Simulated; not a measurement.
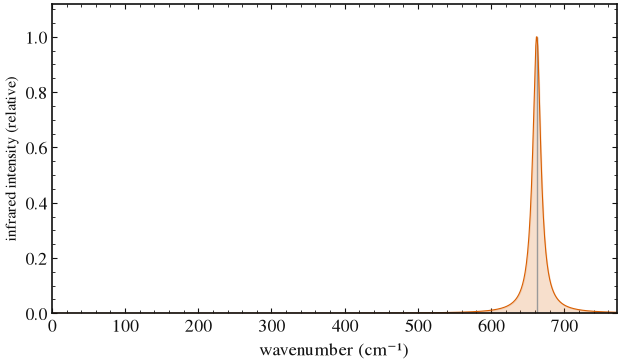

The plot gives the computed infrared spectrum of the zone-centre phonons for WO₃, space group Pm-3m (No. 221). Lines are broadened by Lorentzians of 13 cm⁻¹ full width; the spectrum is scaled to its strongest line. These are zero-field (TO) frequencies; inactive modes don't show. Modes with imaginary frequency are left out of the spectrum.

The given structure:
```
W O
1.0
     3.73185    0.00000    0.00000
     0.00000    3.73185    0.00000
     0.00000    0.00000    3.73185
W O
1 3
Direct
  0.00000 0.00000 0.00000
  0.00000 0.00000 0.50000
  0.00000 0.50000 0.00000
  0.50000 0.00000 0.00000
```

Method: infrared-active and silent optical phonons at the zone centre of an insulator with atoms at rest in the given cell, intensity summed over the level, zero macroscopic field, imaginary frequencies are negative; PAW. Level: PBEsol, no spin polarisation.

wave cutoff 420 eV; k mesh 10×10×10; occupations fixed; pressure 15 GPa.

> Which are the strongest infrared lines?

The strongest infrared line is at 662.4 cm⁻¹, the only infrared-active level among the modes of real frequency.

Limits of the calculation: a crossing between the sampled k points may be missed; response not fully shown to be converged on the k mesh; gap may have closed between mesh points.

Cost: the PBEsol phonon run behind this took 3 min of wall time on one thread of AMD EPYC 7R43 (Zen 3), with a peak memory of 1.4 GiB. Launch command: `dft run input.yaml --threads 1 --pin off --max-ram 3072MiB --backend cpu --events-out ev --progress --plain --runs-dir out`. The host was shared with other jobs. The program was a development build.
